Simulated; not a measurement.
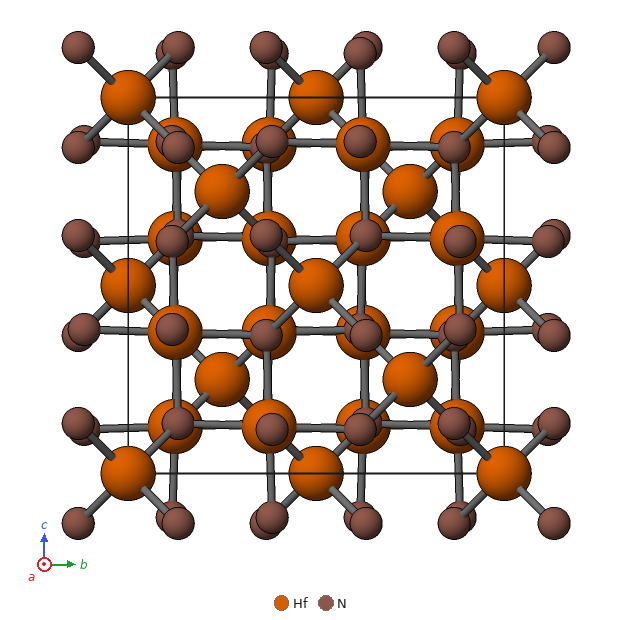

A ball-and-stick rendering, viewed along the a axis. One conventional unit cell is framed, with atoms on its boundary repeated. A few atoms beyond the faces are included.

The cell is given by a = 9.181 Å, b = 9.181 Å, c = 9.181 Å, α = 90.00°, β = 90.00°, γ = 90.00°.

The composition is Hf₃N₄.

> What are the crystal system and the lattice centring?

Face-centred cubic.

> To which atoms is each N bonded?

Each N has four Hf at about 2.1 to 2.2 Å.

> How do the bonded atoms link up through the crystal?

The bonds build a three-dimensional framework.

The model was built from a structure listed in the Materials Project. The cell was then strained or its atoms displaced on purpose. The atoms were relaxed in a fixed cell with the program, DFT PBEsol, scalar-relativistic, plane waves, PAW.

At this level of theory the run's own cell isn't at rest (stretched, at -12 GPa), so its distances can differ from those at equilibrium, the more so the softer the solid.

Timing: the PBEsol relaxation behind this (14 atoms in its input) took 8.9 s (wall time) on 4 threads of virtual AMD Turin (Zen 5), with a peak memory of 0.97 GiB. The host was shared, and the program was a development build.
